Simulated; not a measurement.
```xyz
32
Lattice="-5.5051 -5.5051 5.5051 5.5051 5.5051 5.5051 -5.5051 5.5051 -5.5051" Properties=species:S:1:pos:R:3 pbc="T T T"
Bi    0.0000    2.7526    2.7526
Ga   -5.5045    5.4571    0.0480
Ga   -2.7046    8.2570    0.0480
Ga   -5.5051    2.7526    2.7526
Ga   -2.8006    5.5531    2.7532
Ga   -5.5051    2.7526   -2.7526
Ga   -5.5045    0.0480    5.4571
Ga   -2.8006    2.7532    5.5531
Ga   -5.5058    0.0480    0.0480
Ga   -2.8006    2.7519   -0.0480
Ga   -2.7046    0.0480    8.2570
Ga   -5.5051   -2.7526    2.7526
Ga   -2.8006   -0.0480    2.7519
Ga   -5.5058    5.4571    5.4571
Ga   -8.2097    2.7532   -0.0480
Ga   -8.2097   -0.0480    2.7532
P    -9.4462    1.1885    1.1885
P    -4.1539    4.1326   -1.4014
P    -6.8851    1.4014    4.1037
P    -4.1251    1.4014    1.4014
P    -1.5641    4.3166    1.1885
P     1.3512    6.8777    1.4014
P    -4.1539   -1.4014    4.1326
P    -1.5641    1.1885    4.3166
P     1.5641    4.3166    4.3166
P    -6.8563   -4.1037    4.1326
P    -6.8851    4.1037    1.4014
P     1.3512    1.4014    6.8777
P    -6.8563    4.1326   -4.1037
P    -4.1251    4.1037    4.1037
P    -1.3512    6.8777    4.1037
P    -1.3512    4.1037    6.8777
```

All numbers below come from DFT PBE, scalar-relativistic, plane waves, PAW.

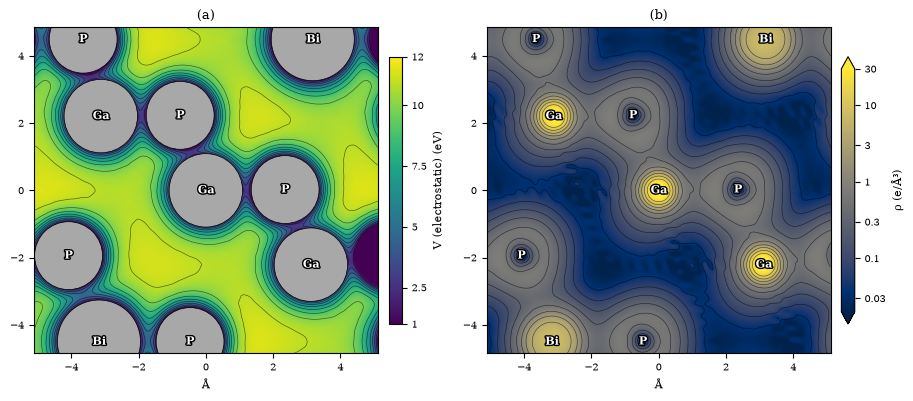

Ga15BiP16 (cell with a defect). (a) electrostatic potential energy of an electron; (b) valence charge density (pseudo) on the (001) plane of the calculation cell. Grey discs cover the atomic cores in the potential map.

Core electrons are frozen (PAW), and the valence fields are smoothed inside the atomic spheres.

Question: Read the bonding off the picture.

Answer: The plane passes through Bi, Ga and P nuclei.
Ga–P (2.36 Å): ρ at the midpoint is about 0.52 e/Å³.
Bi–P (2.71 Å): the density is about 0.41 e/Å³ at the midpoint.
The density dies away to nearly zero in the voids.
Outside the cores the potential energy rises away from the atoms and is highest about 2.1 Å from the nearest atoms; its zero is arbitrary.

Question: Metal or insulator at this level of theory?

Answer: It is gapped, with a Kohn–Sham gap of 0.86 eV on the k-point mesh (the band edges may lie off the mesh, which would make the gap smaller).

Time and hardware: the PBE relaxation behind this (32 atoms in its input) took 35 s (wall time) on 8 threads of Arm Neoverse V2, with a peak memory of 1.5 GiB. Launch command: `dft run input.yaml --threads 8 --pin off --max-ram 16384MiB --backend cpu --events-out ev --progress --plain --runs-dir out`. The host was shared, so the time is rough. The program was a development build.
